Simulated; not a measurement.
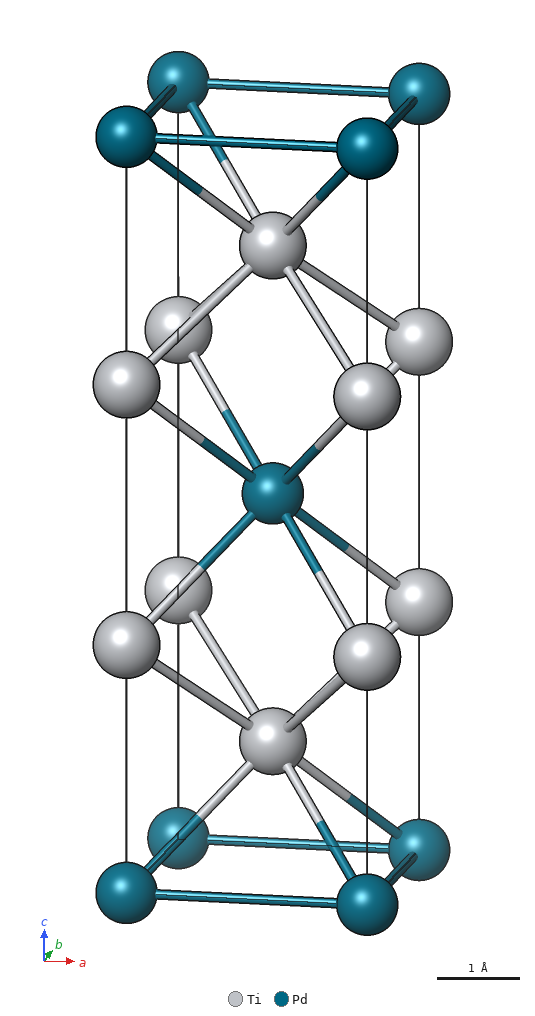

A ball-and-stick rendering, viewed slightly off an axis. Lines trace the edges of the conventional unit cell.

The box has a = 3.009 Å, b = 3.009 Å, c = 9.488 Å, α = 90.00°, β = 90.00°, γ = 90.00°.

Bond cut-offs: Pd–Pd up to 3.07 Å, Pd–Ti up to 3.00 Å, Ti–Ti up to 2.90 Å (cut-off distances).

Count the atoms and give the formula.

Answer. Ti2Pd. The cell holds 4 Ti, 2 Pd, counting shared atoms by their share.

What kind of lattice is this?

Answer. Body-centred tetragonal.

How many neighbours does Ti have, and of what kind?

Answer. Four Ti and four Pd in a cubic arrangement (about 2.6 Å to Ti, 2.7 Å to Pd). Some metal-metal contacts may not be counted.

Provenance: a structure as deposited in the Crystallography Open Database. The cell was then strained or its atoms displaced on purpose. An electronic-structure calculation with the program was run on it.

At this level of theory the cell isn't at rest (compressed, at 22 GPa and forces up to 1.4 eV/Å), so its distances can differ from those at equilibrium, the more so the softer the solid.

Run time: the PBE single point behind this (3 atoms in its input) needed 21 s on one thread (processor not recorded). Launch command: `dft run input.yaml --threads 1 --pin off --max-ram 1331MiB --backend cpu --events-out ev --progress --plain --runs-dir out`. The program was a development build.
